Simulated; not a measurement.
Ba₈Ti₇FeO₂₃ (cell with a defect)

```
CELL_PARAMETERS angstrom
0.00000 0.00000 -8.40444
-7.97051 0.00000 -4.20222
0.00000 7.97051 -4.20222
ATOMIC_POSITIONS crystal
Ba 0.25688 0.99817 0.50194
Ba 0.75565 0.99629 0.50383
Ba 0.00672 0.99606 0.99934
Ba 0.50812 0.99784 0.00197
Ba 0.00780 0.49814 0.50228
Ba 0.50201 0.50080 0.50409
Ba 0.25864 0.49825 0.00187
Ba 0.75360 0.50052 0.99961
Fe 0.50164 0.24314 0.25700
Ti 0.01838 0.24842 0.25166
Ti 0.26773 0.24364 0.75120
Ti 0.76463 0.24394 0.75643
Ti 0.26487 0.74368 0.25618
Ti 0.76249 0.74889 0.25649
Ti 0.51449 0.74431 0.75584
Ti 0.01449 0.74396 0.75617
O 0.22921 0.25202 0.24809
O 0.47630 0.25028 0.76004
O 0.98612 0.25037 0.74004
O 0.47640 0.76006 0.24975
O 0.98652 0.74009 0.24984
O 0.73194 0.75036 0.74977
O 0.23205 0.75068 0.74943
O 0.37682 0.25191 0.50379
O 0.85519 0.25295 0.49158
O 0.10047 0.25279 0.00159
O 0.63028 0.25148 0.99343
O 0.11594 0.75342 0.49701
O 0.61747 0.75049 0.49736
O 0.36692 0.75251 0.99596
O 0.86792 0.75119 0.99567
O 0.37509 0.50666 0.24862
O 0.85471 0.49857 0.24734
O 0.11464 0.50445 0.74893
O 0.61526 0.50417 0.74764
O 0.09957 0.00857 0.24718
O 0.63240 0.99634 0.24821
O 0.36517 0.00276 0.74965
O 0.86626 0.00309 0.74671
```

Spin-polarised.

Computed with DFT PBE, scalar-relativistic, plane waves, PAW.

Core electrons are frozen (PAW), and the valence fields are smoothed inside the atomic spheres.

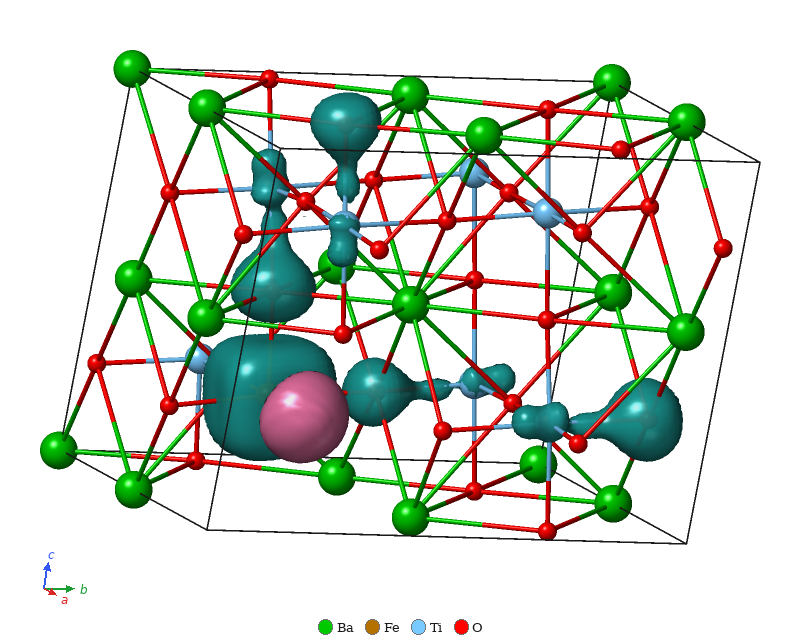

Figure 1. Isosurfaces of the spin density (up minus down) at +0.015 (teal) and −0.015 e/Å³ (pink), seen slightly off an axis. Sticks mark near contacts.

Question: Which atoms carry the moments, and with what signs?

Answer: The spin density sits on Fe: +3.3 μB in one cell of 39 atoms, with smaller moments on other sites: O (up to +0.11 μB): a single local moment. The cell of the calculation (39 atoms) carries 4.0 μB of net spin moment.

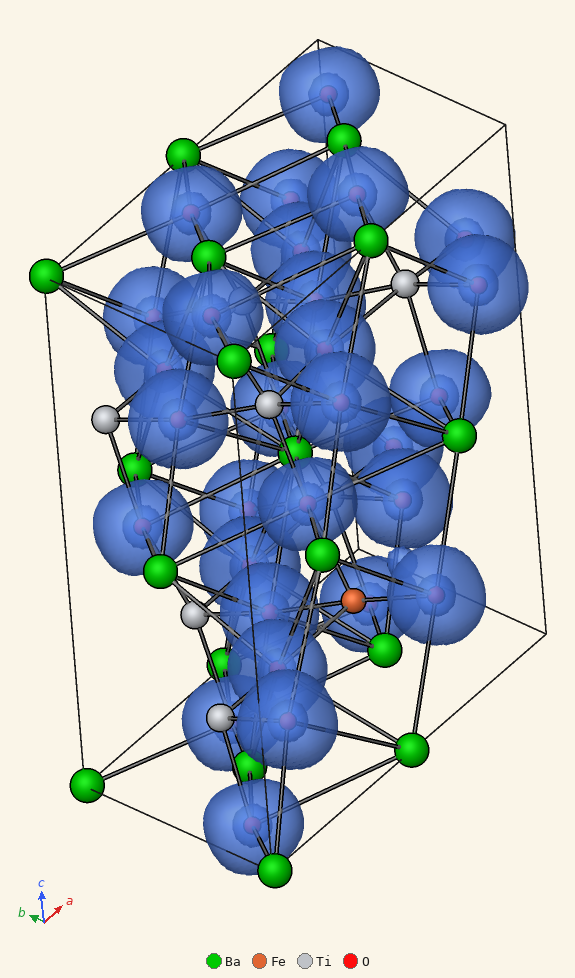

Figure 2. Isosurface of the electron localisation function at 0.7 (blue), seen slightly off an axis. Only the valence region is drawn (cores and ρ < 0.01 e/Å³ removed). Sticks mark near contacts.

Question: What do the ELF domains correspond to?

Answer: The ELF exceeds this value in 23 regions wrapped around O (the valence shell of each) and one pocket between the atoms, centred on no nucleus (multi-centre or interstitial), counted in one cell of 39 atoms. Regions shared between cells count once. Along the contacts the grid gives the following. Ti–O (1.77 Å): the ELF peaks at about 0.80 in the valence shell of O, 0.5 Å from its nucleus, and is about 0.30 at the midpoint. Fe–O (1.97 Å): the ELF peaks at about 0.80 in the valence shell of O, 0.6 Å from its nucleus, and is about 0.20 at the midpoint (no localised pair shows between them).

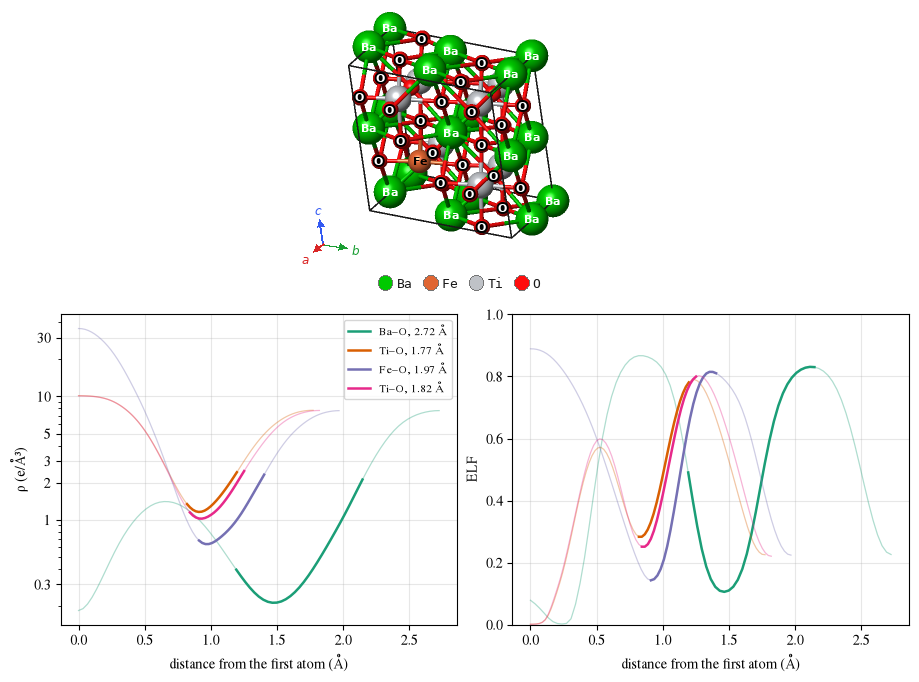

Figure 3. Valence charge density (pseudo) and electron localisation function along straight lines between neighbouring atoms. Thin, pale parts lie inside the atomic spheres. The structure is drawn too.

Question: Compare the contacts.

Answer: Ba–O (2.72 Å): ρ is about 0.24 e/Å³ halfway; the ELF is about 0.15 at the midpoint: a largely ionic contact.
Ti–O (1.77 Å): ρ is about 1.2 e/Å³ halfway; the ELF peaks at about 0.80 in the valence shell of O, 0.5 Å from its nucleus, and is about 0.30 at the midpoint.
Fe–O (1.97 Å): ρ at the midpoint is about 0.64 e/Å³; the ELF peaks at about 0.80 in the valence shell of O, 0.6 Å from its nucleus, and is about 0.20 at the midpoint (no shared electron pair shows on this line).
Ti–O (1.82 Å): ρ is about 1 e/Å³ halfway; the ELF peaks at about 0.80 in the valence shell of O, 0.5 Å from its nucleus, and is about 0.30 at the midpoint; no localised pair shows between them.

Question: Metal or insulator at this level of theory?

Answer: It is gapped, with a Kohn–Sham gap of 0.46 eV on the k-point mesh (the band edges may lie off the mesh, which would make the gap smaller).

Timing: a run of the PBE relaxation behind this (39 atoms in its input) took 4.5 min on 8 threads of Arm Neoverse V1, with a peak memory of 4.3 GiB. Launch command: `dft run input.yaml --threads 8 --pin off --max-ram 22528MiB --backend cpu --events-out ev --progress --plain --runs-dir out`. The host was shared, and the program was a development build.
